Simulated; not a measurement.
System: SnO₂, space group Pnnm (No. 58).

Input of the run:
```
crystal:
  lattice:
    - [4.788004, 0.0, 0.0]
    - [0.0, 4.866582, 0.0]
    - [0.0, 0.0, 3.240898]
  atoms:
    - { symbol: Sn, position: [0.0, 0.0, 0.0] }
    - { symbol: Sn, position: [0.5, 0.5, 0.5] }
    - { symbol: O, position: [0.708145, 0.678958, 0.0] }
    - { symbol: O, position: [0.208145, 0.821042, 0.5] }
    - { symbol: O, position: [0.791855, 0.178958, 0.5] }
    - { symbol: O, position: [0.291855, 0.321042, 0.0] }
hamiltonian:
  xc: pbe
  pseudopotentials: { kind: paw }
kpoints:
  mp_grid: { grid: [6, 6, 8] }
scf:
  occupations: { method: fixed }
output:
  eigenvalues: true
dielectric:
  method: response
```

Command:
```bash
dft run input.yaml --threads 2 --pin off --max-ram 5632MiB --backend cpu --events-out ev --progress --plain --runs-dir out
```

How it was computed, with an electronic-structure code: Born effective charges by linear response at the zone centre, in units of the proton charge, Cartesian axes of the given cell; plane-wave DFT, no spin polarisation. Level: PBE.

k mesh 6×6×8; occupations fixed; potentials built-in PAW; wave cutoff 420 eV; density cutoff 1680 eV; program settings xc grid level 2, xc grid task field_response.

What does the calculation give for the mean Born effective charge of each atom? The cases: Sn 1; Sn 2; O 1; O 2; O 3; O 4.

Sn 1 and Sn 2 share the largest size, 4.30 e, and the charges add up to 0.00 e. Sn 1 and Sn 2 are equally anisotropic; for Sn 1: its diagonal components run from 4.11 to 4.58 e. The Born charge xx, in e, is 4.106 for Sn 1, 4.106 for Sn 2, −2.053 for O 1, −2.053 for O 2, −2.053 for O 3 and −2.053 for O 4. The Born charge zz, in e, is 4.575 for Sn 1, 4.575 for Sn 2, −2.287 for O 1, −2.287 for O 2, −2.287 for O 3 and −2.287 for O 4.

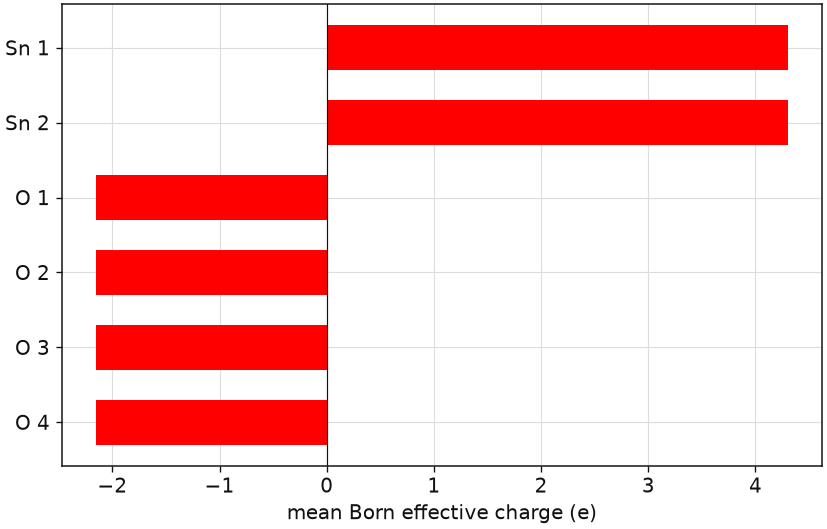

Keep in mind: spin-orbit coupling left out, heavy elements.
